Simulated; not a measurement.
Run report: Bi$_{2}$S$_{3}$, field-gradient calculation (part 2 of 2)

The same run, continued: Bi$_{2}$S$_{3}$ (Pnma, 20 atoms in the cell); DFT, PBE, plane waves, PAW, no spin polarisation; cutoff 420 eV, 3×7×3 k-mesh, Fermi–Dirac smearing of 0.02 eV. The structure derives from an entry of the Crystallography Open Database.

Geometry of the input (Å; fractional positions):
```
11.3160  0.0000  0.0000
0.0000  3.9709  0.0000
0.0000  0.0000  11.1780
Bi 0.4834  0.2500  0.3258
Bi 0.0166  0.7500  0.8258
Bi 0.9834  0.2500  0.1742
Bi 0.5166  0.7500  0.6742
Bi 0.3407  0.7500  0.0343
Bi 0.1593  0.2500  0.5343
Bi 0.8407  0.7500  0.4657
Bi 0.6593  0.2500  0.9657
S  0.2854  0.2500  0.1941
S  0.2146  0.7500  0.6941
S  0.7854  0.2500  0.3059
S  0.7146  0.7500  0.8059
S  0.5500  0.7500  0.1284
S  0.9500  0.2500  0.6284
S  0.0500  0.7500  0.3716
S  0.4500  0.2500  0.8716
S  0.3756  0.7500  0.4423
S  0.1244  0.2500  0.9423
S  0.8756  0.7500  0.0577
S  0.6244  0.2500  0.5577
```

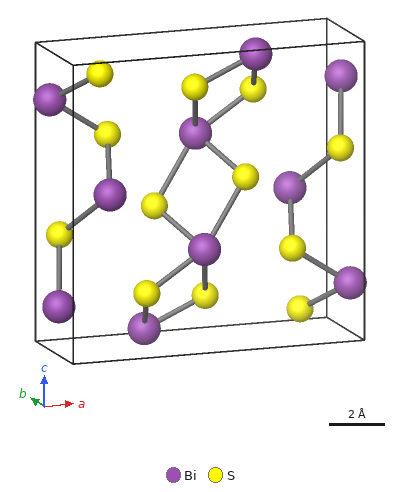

Fig. 1: The structure (ball-and-stick view of the cell of the calculation, seen slightly off an axis).

### Output, continued
```
  k-point 2: bands = ["-14.8222", "-14.8218", "-14.8162", "-14.8162", "-14.8113", "-14.8105", "-14.8088", "-14.8086", "-14.8043", "-14.8018", "-14.8004", "-14.7998", "-14.7924", "-14.7908", "-14.7861", "-14.7857", "-14.7851", "-14.7842", "-14.7810", "-14.7802", "-14.7792", "-14.7781", "-14.7779", "-14.7752", "-14.7743", "-14.7740", "-14.7730", "-14.7715", "-14.7681", "-14.7665", "-14.7647", "-14.7631", "-14.7514", "-14.7507", "-14.7451", "-14.7447", "-14.7429", "-14.7425", "-14.7416", "-14.7415", "-6.1660", "-5.7864", "-5.3384", "-5.2575", "-5.2452", "-4.8559", "-4.3624", "-3.9803", "-3.9512", "-3.7791", "-3.6253", "-3.5869", "-2.0943", "-1.8556", "-1.7853", "-1.2614", "-1.2383", "-1.2162", "-0.3575", "0.2104", "3.4241", "3.6777", "3.7869", "4.0814", "4.1057", "4.1286", "4.2734", "4.4099", "4.6342", "4.8119", "5.1129", "5.2083", "5.2817", "5.3394", "5.7787", "5.8085", "5.9044", "5.9163", "6.0136", "6.0181", "6.0957", "6.2028", "6.4669", "6.6100", "6.6577", "6.9113", "6.9479", "6.9570", "7.0171", "7.1869", "7.2549", "7.3108", "7.3400", "7.4327", "7.5176", "7.5627", "9.3782", "9.6148", "9.9806", "10.2537", "10.3690", "10.3720", "10.5778", "10.6348", "10.8569", "10.8884", "10.9627", "11.0083", "11.0262", "11.2351", "11.4589", "11.8562", "11.8609", "12.0616", "12.0800", "12.3138"]
  k-point 15: bands = ["-14.8338", "-14.8337", "-14.8324", "-14.8323", "-14.8084", "-14.8081", "-14.8066", "-14.8063", "-14.7898", "-14.7887", "-14.7885", "-14.7883", "-14.7874", "-14.7872", "-14.7855", "-14.7845", "-14.7821", "-14.7820", "-14.7817", "-14.7814", "-14.7745", "-14.7738", "-14.7731", "-14.7728", "-14.7685", "-14.7683", "-14.7668", "-14.7664", "-14.7646", "-14.7644", "-14.7638", "-14.7634", "-14.7509", "-14.7508", "-14.7503", "-14.7503", "-14.7399", "-14.7398", "-14.7391", "-14.7390", "-4.8816", "-4.7885", "-4.5564", "-4.5028", "-4.1440", "-4.1209", "-4.0533", "-4.0046", "-3.8442", "-3.7333", "-3.6509", "-3.6018", "-2.3032", "-2.2768", "-2.0853", "-2.0627", "-1.6604", "-1.6243", "-1.6083", "-1.5675", "2.9964", "3.0018", "3.1559", "3.2165", "3.5940", "3.6492", "3.8413", "3.9172", "4.2871", "4.4475", "4.5777", "4.6684", "4.8337", "4.8920", "4.9815", "5.0942", "5.3158", "5.3561", "5.4362", "5.6112", "5.7010", "5.8274", "6.0768", "6.1728", "6.3931", "6.4499", "6.5468", "6.6163", "6.6744", "6.8300", "6.8791", "6.9400", "7.0848", "7.1623", "7.2718", "7.3041", "9.7711", "9.8119", "10.1519", "10.1839", "10.5966", "10.6917", "10.7937", "10.9423", "11.0190", "11.1545", "11.3780", "11.5448", "11.7596", "11.8408", "11.8720", "11.9456", "12.0893", "12.2432", "12.3256", "12.5467"]
--- Löwdin populations: 20 sites ---
  site symbol       q [e]
     0     Bi     14.1708
     1     Bi     14.1708
     2     Bi     14.1708
     3     Bi     14.1708
     4     Bi     14.1804
     5     Bi     14.1804
     6     Bi     14.1804
     7     Bi     14.1804
     8      S      6.4430
     9      S      6.4430
    10      S      6.4430
    11      S      6.4430
    12      S      6.4886
    13      S      6.4886
    14      S      6.4886
    15      S      6.4886
    16      S      6.5007
    17      S      6.5007
    18      S      6.5007
    19      S      6.5007
  spilling = 0.004511 (of n_electrons = 192.000000)
```

### File populations.tsv
```
# site	symbol	l	j	q
# orbitals = lowdin
# n_electrons = 192.000000
# spilling = 0.004511
0	Bi	0_6S	-	1.949227
0	Bi	1_6P	-	2.223580
0	Bi	2_5D	-	9.997950
1	Bi	0_6S	-	1.949227
1	Bi	1_6P	-	2.223580
1	Bi	2_5D	-	9.997950
2	Bi	0_6S	-	1.949227
2	Bi	1_6P	-	2.223580
2	Bi	2_5D	-	9.997950
3	Bi	0_6S	-	1.949227
3	Bi	1_6P	-	2.223580
3	Bi	2_5D	-	9.997950
4	Bi	0_6S	-	1.946094
4	Bi	1_6P	-	2.236291
4	Bi	2_5D	-	9.998062
5	Bi	0_6S	-	1.946094
5	Bi	1_6P	-	2.236291
5	Bi	2_5D	-	9.998062
6	Bi	0_6S	-	1.946094
6	Bi	1_6P	-	2.236291
6	Bi	2_5D	-	9.998062
7	Bi	0_6S	-	1.946094
7	Bi	1_6P	-	2.236291
7	Bi	2_5D	-	9.998062
8	S	0_3S	-	1.842777
8	S	1_3P	-	4.600207
9	S	0_3S	-	1.842777
9	S	1_3P	-	4.600207
10	S	0_3S	-	1.842777
10	S	1_3P	-	4.600207
11	S	0_3S	-	1.842777
11	S	1_3P	-	4.600207
12	S	0_3S	-	1.837462
12	S	1_3P	-	4.651100
13	S	0_3S	-	1.837462
13	S	1_3P	-	4.651100
14	S	0_3S	-	1.837462
14	S	1_3P	-	4.651100
15	S	0_3S	-	1.837462
15	S	1_3P	-	4.651100
16	S	0_3S	-	1.841409
16	S	1_3P	-	4.659332
17	S	0_3S	-	1.841409
17	S	1_3P	-	4.659332
18	S	0_3S	-	1.841409
18	S	1_3P	-	4.659332
19	S	0_3S	-	1.841409
19	S	1_3P	-	4.659332
```

### File rho_z.tsv
```
# z_ang	rho[e/angstrom^3]
# format = dft-planar-average/11
# lattice	11.316000000	0.000000000	0.000000000
# lattice	0.000000000	3.970900000	0.000000000
# lattice	0.000000000	0.000000000	11.178000000
# sites	20
# site	83	5.470041240	0.992725000	3.641904180
# site	83	0.187958760	2.978175000	9.230904180
# site	83	11.128041240	0.992725000	1.947095820
# site	83	5.845958760	2.978175000	7.536095820
# site	83	3.855248040	2.978175000	0.383293620
# site	83	1.802751960	0.992725000	5.972293620
# site	83	9.513248040	2.978175000	5.205706380
# site	83	7.460751960	0.992725000	10.794706380
# site	16	3.229586400	0.992725000	2.169649800
# site	16	2.428413600	2.978175000	7.758649800
# site	16	8.887586400	0.992725000	3.419350200
# site	16	8.086413600	2.978175000	9.008350200
# site	16	6.223800000	2.978175000	1.435255200
# site	16	10.750200000	0.992725000	7.024255200
# site	16	0.565800000	2.978175000	4.153744800
# site	16	5.092200000	0.992725000	9.742744800
# site	16	4.250289600	2.978175000	4.944029400
# site	16	1.407710400	0.992725000	10.533029400
# site	16	9.908289600	2.978175000	0.644970600
# site	16	7.065710400	0.992725000	6.233970600
0.000000	5.053128e-1
0.103500	5.017352e-1
0.207000	4.915473e-1
0.310500	4.763522e-1
0.414000	4.580129e-1
0.517500	4.379189e-1
0.621000	4.160186e-1
0.724500	3.925302e-1
0.828000	3.687274e-1
0.931500	3.458853e-1
1.035000	3.262174e-1
1.138500	3.147245e-1
1.242000	3.165675e-1
1.345500	3.319151e-1
1.449000	3.564080e-1
1.552500	3.849729e-1
1.656000	4.121834e-1
1.759500	4.324050e-1
1.863000	4.411559e-1
1.966500	4.362889e-1
2.070000	4.187780e-1
2.173500	3.920010e-1
2.277000	3.600500e-1
2.380500	3.264258e-1
2.484000	2.941945e-1
2.587500	2.668199e-1
2.691000	2.479497e-1
2.794500	2.409845e-1
2.898000	2.479497e-1
3.001500	2.668199e-1
3.105000	2.941945e-1
3.208500	3.264258e-1
3.312000	3.600500e-1
3.415500	3.920010e-1
3.519000	4.187780e-1
3.622500	4.362889e-1
3.726000	4.411559e-1
3.829500	4.324050e-1
3.933000	4.121834e-1
4.036500	3.849729e-1
4.140000	3.564080e-1
4.243500	3.319151e-1
4.347000	3.165675e-1
4.450500	3.147245e-1
4.554000	3.262174e-1
4.657500	3.458853e-1
4.761000	3.687274e-1
4.864500	3.925302e-1
4.968000	4.160186e-1
5.071500	4.379189e-1
5.175000	4.580129e-1
5.278500	4.763522e-1
5.382000	4.915473e-1
5.485500	5.017352e-1
5.589000	5.053128e-1
5.692500	5.017352e-1
5.796000	4.915473e-1
5.899500	4.763522e-1
6.003000	4.580129e-1
6.106500	4.379189e-1
6.210000	4.160186e-1
6.313500	3.925302e-1
6.417000	3.687274e-1
6.520500	3.458853e-1
6.624000	3.262174e-1
6.727500	3.147245e-1
6.831000	3.165675e-1
6.934500	3.319151e-1
7.038000	3.564080e-1
7.141500	3.849729e-1
7.245000	4.121834e-1
7.348500	4.324050e-1
7.452000	4.411559e-1
7.555500	4.362889e-1
7.659000	4.187780e-1
7.762500	3.920010e-1
7.866000	3.600500e-1
7.969500	3.264258e-1
8.073000	2.941945e-1
8.176500	2.668199e-1
8.280000	2.479497e-1
8.383500	2.409845e-1
8.487000	2.479497e-1
8.590500	2.668199e-1
8.694000	2.941945e-1
8.797500	3.264258e-1
8.901000	3.600500e-1
9.004500	3.920010e-1
9.108000	4.187780e-1
9.211500	4.362889e-1
9.315000	4.411559e-1
9.418500	4.324050e-1
9.522000	4.121834e-1
9.625500	3.849729e-1
9.729000	3.564080e-1
9.832500	3.319151e-1
9.936000	3.165675e-1
10.039500	3.147245e-1
10.143000	3.262174e-1
10.246500	3.458853e-1
10.350000	3.687274e-1
10.453500	3.925302e-1
10.557000	4.160186e-1
10.660500	4.379189e-1
10.764000	4.580129e-1
10.867500	4.763522e-1
10.971000	4.915473e-1
11.074500	5.017352e-1
```

### File v_z.tsv
```
# z_ang	v_es[eV]	v_tot[eV]
# format = dft-planar-average/11
# xc	pbe
# density_cutoff_ev	3360
# datasets	Bi=:simpson_from_first_knot:soft	S=:simpson_from_first_knot:soft
# lattice	11.316000000	0.000000000	0.000000000
# lattice	0.000000000	3.970900000	0.000000000
# lattice	0.000000000	0.000000000	11.178000000
# sites	20
# site	83	5.470041240	0.992725000	3.641904180
# site	83	0.187958760	2.978175000	9.230904180
# site	83	11.128041240	0.992725000	1.947095820
# site	83	5.845958760	2.978175000	7.536095820
# site	83	3.855248040	2.978175000	0.383293620
# site	83	1.802751960	0.992725000	5.972293620
# site	83	9.513248040	2.978175000	5.205706380
# site	83	7.460751960	0.992725000	10.794706380
# site	16	3.229586400	0.992725000	2.169649800
# site	16	2.428413600	2.978175000	7.758649800
# site	16	8.887586400	0.992725000	3.419350200
# site	16	8.086413600	2.978175000	9.008350200
# site	16	6.223800000	2.978175000	1.435255200
# site	16	10.750200000	0.992725000	7.024255200
# site	16	0.565800000	2.978175000	4.153744800
# site	16	5.092200000	0.992725000	9.742744800
# site	16	4.250289600	2.978175000	4.944029400
# site	16	1.407710400	0.992725000	10.533029400
# site	16	9.908289600	2.978175000	0.644970600
# site	16	7.065710400	0.992725000	6.233970600
0.000000	1.506237e0	-8.747997e0
0.103500	1.575390e0	-8.662776e0
0.207000	1.770896e0	-8.431316e0
0.310500	2.056312e0	-8.101506e0
0.414000	2.387298e0	-7.717811e0
0.517500	2.725851e0	-7.320892e0
0.621000	3.049286e0	-6.934873e0
0.724500	3.352743e0	-6.562775e0
0.828000	3.648557e0	-6.192774e0
0.931500	3.956516e0	-5.816157e0
1.035000	4.271905e0	-5.458833e0
1.138500	4.535988e0	-5.190404e0
1.242000	4.651222e0	-5.098925e0
1.345500	4.544680e0	-5.232924e0
1.449000	4.216581e0	-5.571352e0
1.552500	3.750661e0	-6.017059e0
1.656000	3.293760e0	-6.423112e0
1.759500	2.995347e0	-6.662642e0
1.863000	2.942281e0	-6.663146e0
1.966500	3.145516e0	-6.408843e0
2.070000	3.557171e0	-5.931535e0
2.173500	4.102256e0	-5.293168e0
2.277000	4.711979e0	-4.567467e0
2.380500	5.339594e0	-3.812956e0
2.484000	5.953234e0	-3.076379e0
2.587500	6.492099e0	-2.437755e0
2.691000	6.866113e0	-2.001037e0
2.794500	7.001424e0	-1.844878e0
2.898000	6.866113e0	-2.001037e0
3.001500	6.492099e0	-2.437755e0
3.105000	5.953234e0	-3.076379e0
3.208500	5.339594e0	-3.812956e0
3.312000	4.711979e0	-4.567467e0
3.415500	4.102256e0	-5.293168e0
3.519000	3.557171e0	-5.931535e0
3.622500	3.145516e0	-6.408843e0
3.726000	2.942281e0	-6.663146e0
3.829500	2.995347e0	-6.662642e0
3.933000	3.293760e0	-6.423112e0
4.036500	3.750661e0	-6.017059e0
4.140000	4.216581e0	-5.571352e0
4.243500	4.544680e0	-5.232924e0
4.347000	4.651222e0	-5.098925e0
4.450500	4.535988e0	-5.190404e0
4.554000	4.271905e0	-5.458833e0
4.657500	3.956516e0	-5.816157e0
4.761000	3.648557e0	-6.192774e0
4.864500	3.352743e0	-6.562775e0
4.968000	3.049286e0	-6.934873e0
5.071500	2.725851e0	-7.320892e0
5.175000	2.387298e0	-7.717811e0
5.278500	2.056312e0	-8.101506e0
5.382000	1.770896e0	-8.431316e0
5.485500	1.575390e0	-8.662776e0
5.589000	1.506237e0	-8.747997e0
5.692500	1.575390e0	-8.662776e0
5.796000	1.770896e0	-8.431316e0
5.899500	2.056312e0	-8.101506e0
6.003000	2.387298e0	-7.717811e0
6.106500	2.725851e0	-7.320892e0
6.210000	3.049286e0	-6.934873e0
6.313500	3.352743e0	-6.562775e0
6.417000	3.648557e0	-6.192774e0
6.520500	3.956516e0	-5.816157e0
6.624000	4.271905e0	-5.458833e0
6.727500	4.535988e0	-5.190404e0
6.831000	4.651222e0	-5.098925e0
6.934500	4.544680e0	-5.232924e0
7.038000	4.216581e0	-5.571352e0
7.141500	3.750661e0	-6.017059e0
7.245000	3.293760e0	-6.423112e0
7.348500	2.995347e0	-6.662642e0
7.452000	2.942281e0	-6.663146e0
7.555500	3.145516e0	-6.408843e0
7.659000	3.557171e0	-5.931535e0
7.762500	4.102256e0	-5.293168e0
7.866000	4.711979e0	-4.567467e0
7.969500	5.339594e0	-3.812956e0
8.073000	5.953234e0	-3.076379e0
8.176500	6.492099e0	-2.437755e0
8.280000	6.866113e0	-2.001037e0
8.383500	7.001424e0	-1.844878e0
8.487000	6.866113e0	-2.001037e0
8.590500	6.492099e0	-2.437755e0
8.694000	5.953234e0	-3.076379e0
8.797500	5.339594e0	-3.812956e0
8.901000	4.711979e0	-4.567467e0
9.004500	4.102256e0	-5.293168e0
9.108000	3.557171e0	-5.931535e0
9.211500	3.145516e0	-6.408843e0
9.315000	2.942281e0	-6.663146e0
9.418500	2.995347e0	-6.662642e0
9.522000	3.293760e0	-6.423112e0
9.625500	3.750661e0	-6.017059e0
9.729000	4.216581e0	-5.571352e0
9.832500	4.544680e0	-5.232924e0
9.936000	4.651222e0	-5.098925e0
10.039500	4.535988e0	-5.190404e0
10.143000	4.271905e0	-5.458833e0
10.246500	3.956516e0	-5.816157e0
10.350000	3.648557e0	-6.192774e0
10.453500	3.352743e0	-6.562775e0
10.557000	3.049286e0	-6.934873e0
10.660500	2.725851e0	-7.320892e0
10.764000	2.387298e0	-7.717811e0
10.867500	2.056312e0	-8.101506e0
10.971000	1.770896e0	-8.431316e0
11.074500	1.575390e0	-8.662776e0
```

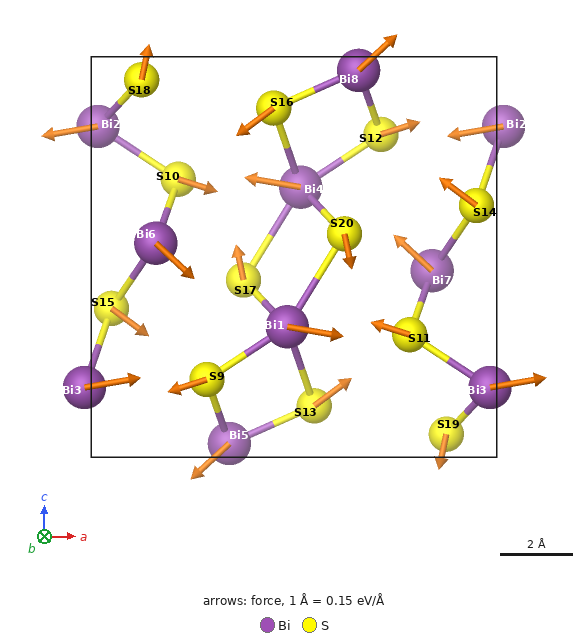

Fig. 2: Forces on the atoms as orange arrows (ball-and-stick view of the cell of the calculation, along the b axis; atoms are numbered from 1 in the order of the input). The largest act on Bi1, Bi2, Bi3, Bi4 (0.24 eV/Å); Bi5, Bi6, Bi7, Bi8 (0.22 eV/Å); S13, S14, S15, S16 (0.20 eV/Å); S9, S10, S11, S12 (0.17 eV/Å), among others. The geometry is not a stationary point of this energy.

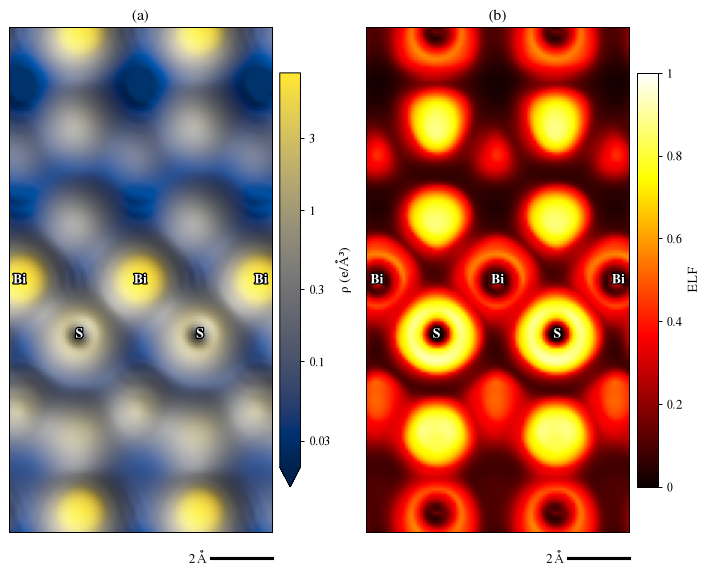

Fig. 3: (a) valence electron density; (b) ELF on the (101̄) plane of the conventional cell. Atoms in the plane: Bi and S. Bi–S (2.67 Å): ρ at the midpoint is about 0.41 e/Å³; the ELF peaks at about 0.85 in the valence shell of S, 0.8 Å from its nucleus, and drops to about 0.30 between the two atoms. Away from the nuclei the density in this plane falls to 0.01 e/Å³ at its lowest. The strong features right at Bi lie inside the PAW spheres (semicore, d or f shells) and say nothing about bonding. The plotted fields are those of the smooth pseudo-waves, so they aren't physical inside the PAW spheres.

The run behind this (20 atoms in its input) took 1.8 min on 2 threads of Arm Neoverse N1, with a peak memory of 1.7 GiB. The command was `dft run input.yaml --threads 2 --pin off --max-ram 5120MiB --backend cpu --events-out ev --progress --plain --runs-dir out`. The host was shared, and the program was a development build.
